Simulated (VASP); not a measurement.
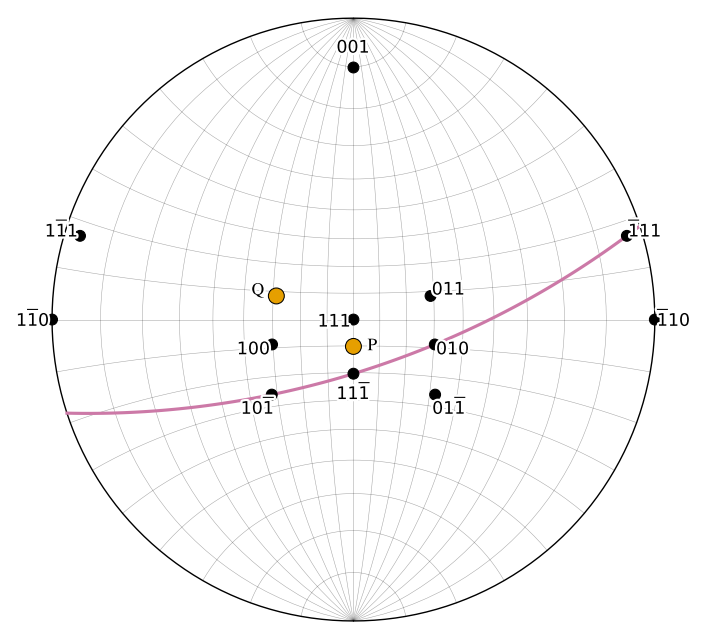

Stereographic projection of plane normals (upper hemisphere) centred on (1 1 1). Crystal: Al₂O₃, coordinates from a relaxation with VASP 6.6.1, VASP Kohn-Sham DFT of a periodic cell, rev-vdW-DF2, VASP PAW PBE potentials, recommended. All values are computed from the atomic coordinates in the standard setting (tolerance 0.002 Å).

a = 4.833 Å, b = 4.833 Å, c = 13.453 Å, α = 90.00°, β = 90.00°, γ = 120.00°.

### Index the poles marked P, Q.

P is (1 1 0), in four indices (1 1 −2 0), 10.2° from the centre; Q is (1 0 1), in four indices (1 0 −1 1), 30.0° from the centre.

### Which zone does the coloured great circle trace?

The zone [1 0 1]: its poles satisfy h + l = 0.

### What is the angle between the normals of (−1 1 1) and (0 1 −1), and what are their d_hkl = 1/|g|?

68.4°; d = 3.997 Å and 3.997 Å.

Time and hardware: the rev-vdW-DF2 cell relaxation behind this (10 atoms in its input) took 21 min of wall time on one MPI rank of Intel Xeon 6975P-C (Granite Rapids). Command: `mpirun -np 1 vasp_std > vasp.out`. The host was shared with other jobs.
